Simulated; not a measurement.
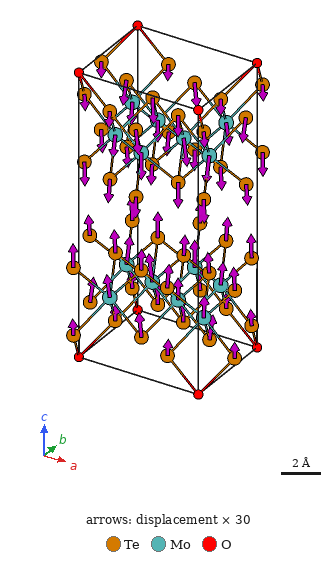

This is a relaxation of a defect cell of composition Te$_{28}$Mo$_{14}$O (cell charge −2). The starting structure is drawn; purple arrows show the displacements, magnified 30 times.

The picture is a ball-and-stick view of the cell of the calculation, seen slightly off an axis.

Case: O interstitial, charge -2, atoms relaxed at the host's cell.

All numbers below come from DFT PBE, scalar-relativistic, plane waves, PAW. (plane-wave cutoff 420 eV; k-point mesh 2 × 2 × 2; occupations gaussian; smearing width 0.01 eV; no spin polarisation; atoms relaxed in a fixed cell; force threshold 0.025 eV/Å; at most 45 steps)

Question: What did the optimiser do to the structure, and how much energy did it gain?

Answer: The largest moves, 0.052 Å, are those of Mo atoms. By element the largest moves are Mo 0.052 Å, Te 0.048 Å. O stays in place. The lattice vectors keep their values. Some distances before and after: O–Te 2.670 → 2.690 Å, Mo–Te 2.794 → 2.805 Å, Mo–Te 2.723 → 2.717 Å, Mo–Te 2.735 → 2.740 Å. Over 1 accepted move (2 points after the start) the energy falls by 15.6 meV per cell of the calculation. Largest force component: 0.18 eV/Å at the start, 0.017 eV/Å at the end. The line search rejected the trial step at point 1 of the run, counted from 0.

Limits of the set-up: the cell is charged, on a uniform background, and energies carry no finite-size correction.

Cost: the PBE relaxation behind this (43 atoms in its input) took 2.1 min of wall time on 4 threads of virtual AMD Turin (Zen 5), with a peak memory of 7.3 GiB. The command was `dft run input.yaml --threads 4 --pin off --max-ram 10240MiB --backend cpu --events-out ev --progress --plain --runs-dir out`. The machine was shared with other jobs. The program was a development build.
